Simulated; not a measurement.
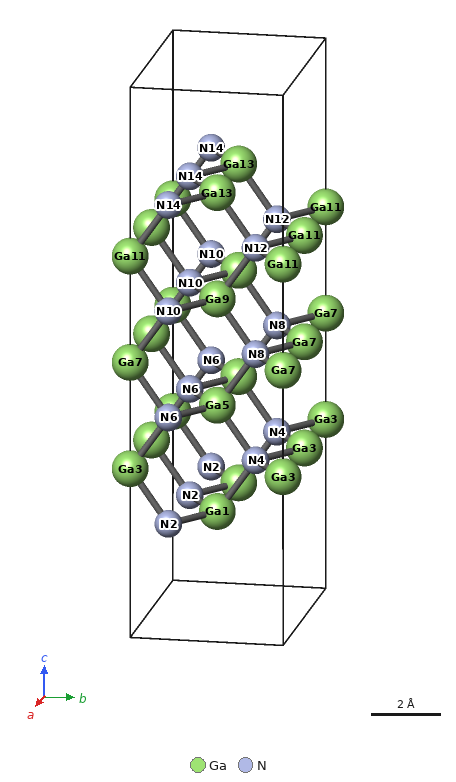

The structure as given in the input (ball-and-stick view of the 2 × 1 repeat of the cell, with the vacuum cut short, seen slightly off an axis; atoms are numbered from 1 in the order of the input). An atom can appear more than once, as a periodic image. Near neighbours in the periodic cell (some may lie outside the picture): Ga has 3 N at 1.97 Å; N has 3 Ga at 1.97 Å; Ga has 4 N at 1.97 Å; N has 4 Ga at 1.97 Å.

Single-point calculation of GaN

GaN (slab, 14 atoms in the cell), computed with DFT PBE, scalar-relativistic, plane waves, PAW, no spin polarisation.

The structure derives from a Materials Project entry. It belongs to a series of runs on one base structure; here: (1 1 0) slab cut from the bulk. Figures and captions count atoms from 1; the log counts them from 0 in places.

## Input file
```yaml
crystal:
  lattice:
    - [3.2162589223, 0.0, 0.0]
    - [0.0, 4.548476988, 0.0]
    - [0.0, 0.0, 24.6487767668]
  atoms:
    - { symbol: Ga, position: [0.5, 0.5, 0.3042747342] }
    - { symbol: "N", position: [0.0, 0.25, 0.3042747342] }
    - { symbol: Ga, position: [0.0, 0.0, 0.3695164895] }
    - { symbol: "N", position: [0.5, 0.75, 0.3695164895] }
    - { symbol: Ga, position: [0.5, 0.5, 0.4347582447] }
    - { symbol: "N", position: [0.0, 0.25, 0.4347582447] }
    - { symbol: Ga, position: [0.0, 0.0, 0.5] }
    - { symbol: "N", position: [0.5, 0.75, 0.5] }
    - { symbol: Ga, position: [0.5, 0.5, 0.5652417553] }
    - { symbol: "N", position: [0.0, 0.25, 0.5652417553] }
    - { symbol: Ga, position: [0.0, 0.0, 0.6304835105] }
    - { symbol: "N", position: [0.5, 0.75, 0.6304835105] }
    - { symbol: Ga, position: [0.5, 0.5, 0.6957252658] }
    - { symbol: "N", position: [0.0, 0.25, 0.6957252658] }
basis:
  ecutwfc: 420
kpoints:
  mp_grid: { grid: [8, 6, 1] }
hamiltonian:
  xc: pbe
scf:
  occupations: { method: gaussian, width: 0.05 }
output:
  forces: true
  stress: true
  eigenvalues: true
efield:
  axis: 3
  dipole_correction: true
  ramp_width: 0.04
```

Launched with:
```bash
dft run input.yaml --threads 1 --pin off --max-ram 2560MiB --backend cpu --events-out ev --progress --plain --runs-dir out
```

## Log
```
Engine: dft, x86_64-unknown-linux-gnu
Pseudopotentials: kind: paw
Pseudopotential: Ga, paw, valence charge 13, recommended cutoff 420 eV (normal), Ga.paw
Pseudopotential: N, paw, valence charge 5, recommended cutoff 420 eV (normal), N.paw
Functional definition: PBE
  parameter kappa = 0.804
  parameter beta = 0.06672455060314922
  exchange = pbe_x(kappa = kappa, mu = beta*pi^2/3)
  correlation = pbe_c(beta = beta)
Crystal: 14 atoms, lattice volume = 360.589 Å³
Basis set: ecut = 420 eV, 7107 PW (Γ), exchange–correlation on 48×64×360 points (8 copies of the dense FFT grid, shifted against one another)
Bands: 77, of which v1, the nominal top of the filled ones, is band 63 counted from 1 (62 counted from 0)
Symmetry: 2 space group operations
k-points: 20 of 48 (time reversal used)
Non-local potential: Ga, projectors of the file, l = 0: 2, l = 1: 2, l = 2: 3, l = 3: 1
Non-local potential: N, projectors of the file, l = 0: 2, l = 1: 2, l = 2: 1
PAW form: soft (Blöchl's): semilocal exchange-correlation on the pseudo side does not see the compensation charge
PAW one-centre angular grid: Ga, 590 points (default); XC on 64 Gauss nodes
PAW one-centre angular grid: N, 110 points (default); XC on 64 Gauss nodes
Initial density: superposition of atomic densities (neutral atoms: chi_scale 0, normalization atom), corrected by the library's trained network
Initial wavefunctions: pseudopotential atomic-orbital guess
Functional: x = pbe(κ = 0.804, μ = 0.2195149727645171), c = pbe(β = 0.06672455060314922)
SCF iter   1: F=—  HF=-29171.327282 eV  |F-HF|=—  |Δ(HF+E_count)|=         —  Δρ=2.01e-3  dr2=1.94e-2  ethr=1.77e-3  p=0.000 e·Å  D=1.93e-13 V/Å  ΔV_dip=-0.00 eV  dr2_dipole=7.88e-9  V_vac-E_F(+/−)=4.89/4.89 eV  ⟨swp⟩=6.5  Hψ=6340  notcnv=0  defer=80
efield: sawtooth ramp at fractional position 0.9800 (placed from the atoms, in the widest stretch of the axis that holds none; the zero of the levels goes with the place), width 0.0400; the density the first Hamiltonian is built on has a dipole p = 0.000 e·Å; the dipole correction subtracts the counter field D = 1.93e-13 V/Å, which shifts the + side's vacuum level by -0.00 eV against the − side's; the planar-averaged density in the ramp window peaks in size at 3.0e-5 e/Å³
preconditioner: auto → Resta (q_TF=auto, 2.290 Å⁻¹)  ε∞=3.0  [insulator: Δε(μ)=0.658 eV  Ē_g=15.403 eV  σ=0.050 eV  W_gap=1.00  n_scr=64 (ndim 8)  ℏωp=22.0 eV  f_vac=0.497  D(μ)=0.00/eV (n_scr^D=0)  ε∞_Penn≈3.0  vacuum switching on, ρ_ref=1.7e-2 e/Å³]
SCF iter   2: F=—  HF=-29171.327866 eV  |F-HF|=—  |Δ(HF+E_count)|=   5.84e-4  Δρ=1.25e-3  dr2=4.53e-3  ethr=1.54e-5  p=-0.000 e·Å  D=-1.62e-5 V/Å  ΔV_dip=0.00 eV  dr2_dipole=1.08e-8  V_vac-E_F(+/−)=4.86/4.85 eV  ⟨swp⟩=2.0  Hψ=2393  notcnv=0  defer=128
SCF iter   3: F=—  HF=-29171.328048 eV  |F-HF|=—  |Δ(HF+E_count)|=   1.82e-4  Δρ=5.62e-4  dr2=1.69e-3  ethr=3.60e-6  p=0.000 e·Å  D=3.18e-6 V/Å  ΔV_dip=-0.00 eV  dr2_dipole=1.05e-9  V_vac-E_F(+/−)=4.86/4.86 eV  ⟨swp⟩=2.1  Hψ=2181  notcnv=0  defer=128
SCF iter   4: F=—  HF=-29171.328188 eV  |F-HF|=—  |Δ(HF+E_count)|=   1.39e-4  Δρ=1.56e-4  dr2=9.20e-5  ethr=1.34e-6  p=0.000 e·Å  D=3.40e-6 V/Å  ΔV_dip=-0.00 eV  dr2_dipole=5.99e-10  V_vac-E_F(+/−)=4.85/4.85 eV  ⟨swp⟩=2.0  Hψ=1835  notcnv=0  defer=128
SCF iter   5: F=—  HF=-29171.328365 eV  |F-HF|=—  |Δ(HF+E_count)|=   1.77e-4  Δρ=7.59e-5  dr2=2.08e-5  ethr=7.30e-8  p=-0.000 e·Å  D=-1.87e-6 V/Å  ΔV_dip=0.00 eV  dr2_dipole=2.07e-10  V_vac-E_F(+/−)=4.85/4.85 eV  ⟨swp⟩=2.6  Hψ=2633  notcnv=0  defer=129
SCF iter   6: F=—  HF=-29171.328371 eV  |F-HF|=—  |Δ(HF+E_count)|=   6.07e-6  Δρ=2.50e-5  dr2=2.00e-6  ethr=1.65e-8  p=0.000 e·Å  D=6.35e-7 V/Å  ΔV_dip=-0.00 eV  dr2_dipole=3.75e-11  V_vac-E_F(+/−)=4.85/4.85 eV  ⟨swp⟩=2.0  Hψ=2100  notcnv=0  defer=131
SCF iter   7: F=—  HF=-29171.328372 eV  |F-HF|=—  |Δ(HF+E_count)|=   1.01e-6  Δρ=8.71e-6  dr2=2.74e-7  ethr=1.59e-9  p=-0.000 e·Å  D=-2.79e-7 V/Å  ΔV_dip=0.00 eV  dr2_dipole=3.51e-12  V_vac-E_F(+/−)=4.85/4.85 eV  ⟨swp⟩=2.4  Hψ=2686  notcnv=0  defer=131
SCF iter   8: F=-29171.328372 eV  HF=-29171.328372 eV  |F-HF|=4.94e-8  |Δ(HF+E_count)|=   2.68e-7  Δρ=2.93e-6  dr2=2.78e-8  ethr=7.94e-11  p=-0.000 e·Å  D=-2.96e-8 V/Å  ΔV_dip=0.00 eV  dr2_dipole=2.93e-14  V_vac-E_F(+/−)=4.85/4.85 eV  ⟨swp⟩=17.1  Hψ=8019  notcnv=0
SCF 1 converged in 8 iterations: F = -29171.328372 eV  dr2 = 2.78e-8
  greatest PAW one-centre occupation: 0.996 electrons in one spin orbital (limit 2), on the Ga atom at site 0 (counted from 0), in its partial waves of l = 2
```

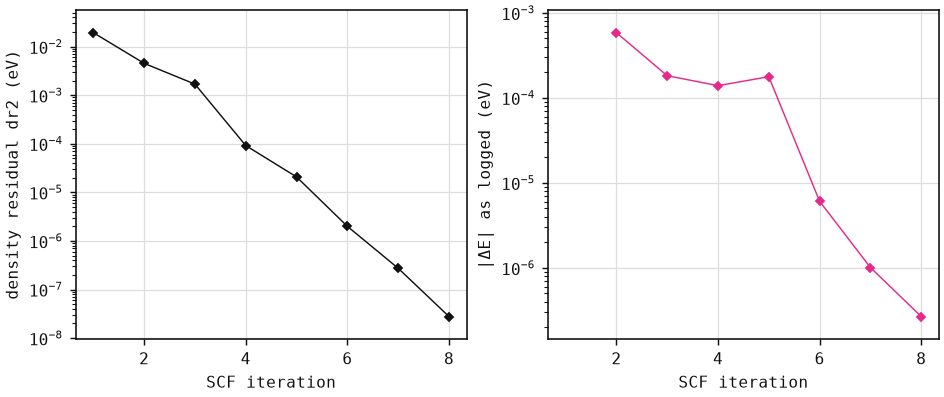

Convergence of the self-consistent field: density residual dr2 and size of the energy change against the SCF iteration. The residual falls at every step.

```
SCF converged after 8 iterations
Free energy (F): -29171.328372 eV
Harris-Foulkes:  -29171.328372 eV  (|F-HF|=4.94e-8)
Internal energy: -29171.328372 eV  (E = F + TS)
E sigma→0 (E₀):  -29171.328372 eV
Fermi energy:    1.821314 eV
Dipole field:    D = -0.000000 V/Å  (p = -0.000000 e·Å, saw-weighted, corrected)
Work function:   Φ+ = 4.8528 eV   Φ− = 4.8528 eV
Levels:          The Fermi level and band energies are counted from a zero that moves with the ramp; work functions are not
--- Per-component energies (eV) ---
  E_band       = -1084.548561
  E_kinetic    = 1709.928301
  E_local      = -134154.723992  (includes V_loc(G=0)·N_el)
  E_nonlocal   = 3317.019494
  E_hartree    = 66013.775866
  E_xc         = -894.462536
  E_vxc        = -928.890435  (∫ρ·V_xc dr)
  E_paw        = -14837.887901  (= ΣΔE_a)
  E_vpaw       = -3055.457357  (= ΣTr[D̂ρ^β])
  E_aug_tail   = 0.000263  (compensation charges beyond the density's cutoff)
  E_efield     = 0.000000  (sawtooth field / dipole correction)
  E_vefield    = 0.000000  (∫n·V_field dr)
  E_ewald      = 49675.022133
  E_smearing   = -0.000000  (= −TS)
  E_closure    = -0.000000  (closes the sum)
  Σ components = -29171.328372   (vs F -29171.328372, Δ=0.00e0)
--- Forces (eV/Å), atoms counted from 1 ---
  atom   1  Ga     0.00000000    -2.40703215     1.39685968
  atom   2  N      0.00000000     1.49180769    -0.77034886
  atom   3  Ga     0.00000000     0.44701008    -0.45094373
  atom   4  N      0.00000000     0.64002358    -0.40615060
  atom   5  Ga     0.00000000    -0.31767603     0.01815350
  atom   6  N      0.00000000     0.04708883     0.24823796
  atom   7  Ga     0.00000000     0.15818856     0.00000020
  atom   8  N      0.00000000     0.03940445    -0.00000026
  atom   9  Ga     0.00000000    -0.31767643    -0.01815383
  atom  10  N      0.00000000     0.04708859    -0.24823806
  atom  11  Ga     0.00000000     0.44701079     0.45094435
  atom  12  N      0.00000000     0.64002368     0.40615165
  atom  13  Ga     0.00000000    -2.40703356    -1.39685998
  atom  14  N      0.00000000     1.49180881     0.77034710
  max |Σ_I F_I| component: 3.69e-5 eV/Å
--- Stress (GPa, compression-positive) ---
       -1.615943       0.000000       0.000000
        0.000000      -2.503013      -0.000000
        0.000000      -0.000000      -0.617698
  P = ⅓ Tr σ = -1.5789 GPa (-15.789 kbar)
--- Band table (eV; the first three rows and the last of 20) ---
  k-point 0: bands = ["-14.3786", "-14.0593", "-13.8026", "-13.6097", "-13.5833", "-13.0790", "-13.0785", "-12.4114", "-12.4076", "-12.3733", "-12.3731", "-12.3225", "-12.3201", "-12.2755", "-12.2547", "-12.2243", "-12.2121", "-12.1998", "-12.1912", "-12.1856", "-12.1767", "-12.1698", "-12.1374", "-12.0892", "-12.0775", "-12.0624", "-12.0305", "-12.0274", "-12.0095", "-12.0035", "-11.9784", "-11.9610", "-11.9534", "-11.9035", "-11.8820", "-11.8586", "-11.8537", "-11.5550", "-10.7985", "-10.2515", "-10.1535", "-10.0535", "-4.7005", "-4.4182", "-4.1735", "-3.6396", "-2.5031", "-2.4497", "-2.3868", "-1.5409", "-1.2490", "-1.0955", "-0.8219", "-0.7787", "-0.1652", "-0.1364", "0.4165", "0.5277", "0.9849", "1.3266", "1.3429", "1.3537", "1.4097", "2.1308", "2.8515", "4.4257", "5.0792", "5.7573", "6.0453", "6.3338", "6.7907", "7.1258", "7.2307", "7.7493", "8.0181", "8.2482", "8.7179"]
  k-point 1: bands = ["-14.2958", "-14.0148", "-13.7996", "-13.6249", "-13.6035", "-13.0746", "-13.0742", "-12.4057", "-12.4028", "-12.3733", "-12.3732", "-12.3154", "-12.3135", "-12.2648", "-12.2298", "-12.2247", "-12.2236", "-12.1961", "-12.1939", "-12.1936", "-12.1816", "-12.1633", "-12.1097", "-12.0846", "-12.0795", "-12.0524", "-12.0346", "-12.0196", "-11.9973", "-11.9922", "-11.9811", "-11.9642", "-11.9450", "-11.8948", "-11.8842", "-11.8550", "-11.8519", "-11.4761", "-10.7480", "-10.4917", "-10.2632", "-10.2580", "-4.6563", "-4.5934", "-4.2765", "-3.9416", "-2.9300", "-2.0128", "-1.8694", "-1.4652", "-1.1108", "-0.9860", "-0.7833", "-0.6676", "-0.1035", "0.1156", "0.1763", "0.5137", "0.8622", "1.1083", "1.2321", "1.2360", "1.4365", "2.8318", "3.0231", "4.5267", "5.3052", "5.6177", "6.2356", "6.4720", "6.7912", "6.9281", "7.3101", "7.5643", "7.8388", "8.2940", "8.8753"]
  k-point 2: bands = ["-14.0883", "-13.9125", "-13.7939", "-13.6763", "-13.6682", "-13.0649", "-13.0648", "-12.3949", "-12.3945", "-12.3736", "-12.3735", "-12.3027", "-12.3008", "-12.2353", "-12.2264", "-12.2246", "-12.2118", "-12.2033", "-12.1988", "-12.1909", "-12.1704", "-12.1454", "-12.1101", "-12.0914", "-12.0665", "-12.0490", "-12.0357", "-12.0298", "-11.9719", "-11.9696", "-11.9568", "-11.9408", "-11.8957", "-11.8758", "-11.8488", "-11.8478", "-11.7598", "-11.2364", "-11.0901", "-10.7937", "-10.5997", "-10.4857", "-5.0688", "-4.9823", "-3.9620", "-3.9357", "-3.3126", "-2.3497", "-1.3307", "-1.0478", "-0.7872", "-0.7225", "-0.3642", "-0.2982", "0.0416", "0.1023", "0.4021", "0.4166", "0.4448", "1.0244", "1.0302", "1.2531", "1.2947", "3.3007", "3.3424", "5.1797", "5.6317", "5.7774", "6.1671", "6.5180", "6.7181", "6.9062", "7.2809", "7.4453", "8.2495", "8.5104", "9.0590"]
  k-point 19: bands = ["-13.7304", "-13.6733", "-13.6471", "-13.6315", "-13.5739", "-13.0702", "-13.0699", "-12.4083", "-12.4068", "-12.3626", "-12.3626", "-12.2885", "-12.2878", "-12.2211", "-12.1916", "-12.1889", "-12.1796", "-12.1743", "-12.1486", "-12.1336", "-12.1095", "-12.0979", "-12.0865", "-12.0614", "-12.0466", "-12.0214", "-12.0069", "-11.9954", "-11.9542", "-11.9533", "-11.9334", "-11.9212", "-11.9018", "-11.8348", "-11.8348", "-10.6531", "-10.6071", "-10.4209", "-10.3186", "-10.1799", "-9.8126", "-9.7441", "-5.4809", "-5.4474", "-4.9419", "-4.8994", "-4.4473", "-4.1122", "-4.0585", "-2.2141", "-2.1611", "-2.0855", "-1.9542", "-1.1469", "-1.0335", "-0.8975", "-0.8104", "-0.3001", "-0.0590", "0.0779", "0.1257", "1.2696", "1.5040", "3.3851", "3.5923", "6.3973", "6.6309", "7.5081", "7.5950", "7.6330", "7.9473", "8.0137", "8.4298", "8.6645", "8.7516", "8.9172", "9.3055"]
```

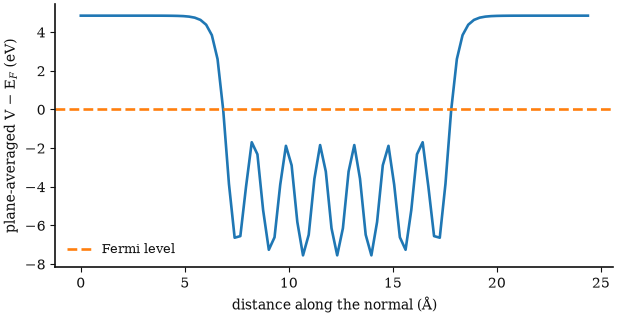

Plane average of the electrostatic potential energy of an electron across the cell, from the Fermi level. The vacuum level lies 4.85 eV above the Fermi level.

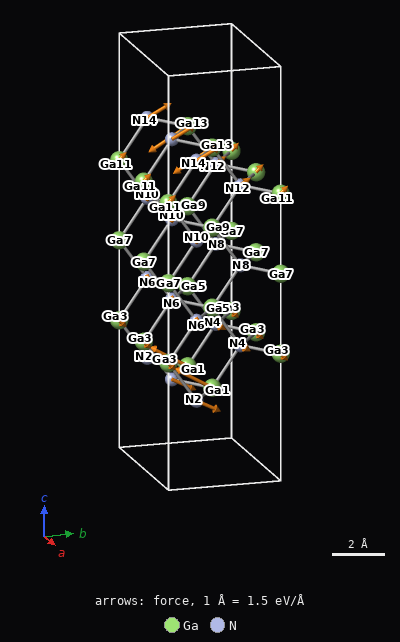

Forces on the atoms as orange arrows (ball-and-stick view of the 2 × 1 repeat of the cell, with the vacuum cut short, seen slightly off an axis; atoms are numbered from 1 in the order of the input); the smallest are left out. The largest act on Ga1, Ga13 (2.78 eV/Å); N2, N14 (1.68 eV/Å). The geometry is not a stationary point of this energy.

## Summary

- outcome: converged
- electrons treated: 126
- free energy: −29171.3284 eV
- vacuum level above the Fermi level, top face: 4.85 eV
- vacuum level above the Fermi level, bottom face: 4.85 eV
- Fermi energy: 1.821 eV
- gap on the k-point mesh: 0.62 eV
- vacuum level above the Fermi level (upper face): 4.85 eV
- largest force (length of the vector): 2.783 eV/Å
- hardware: 1 thread of Intel Xeon @ 2.50GHz (Skylake/Cascade Lake), 189 GiB of memory available, shared host
- wall time: 1.9 min
- peak memory: 0.75 GiB
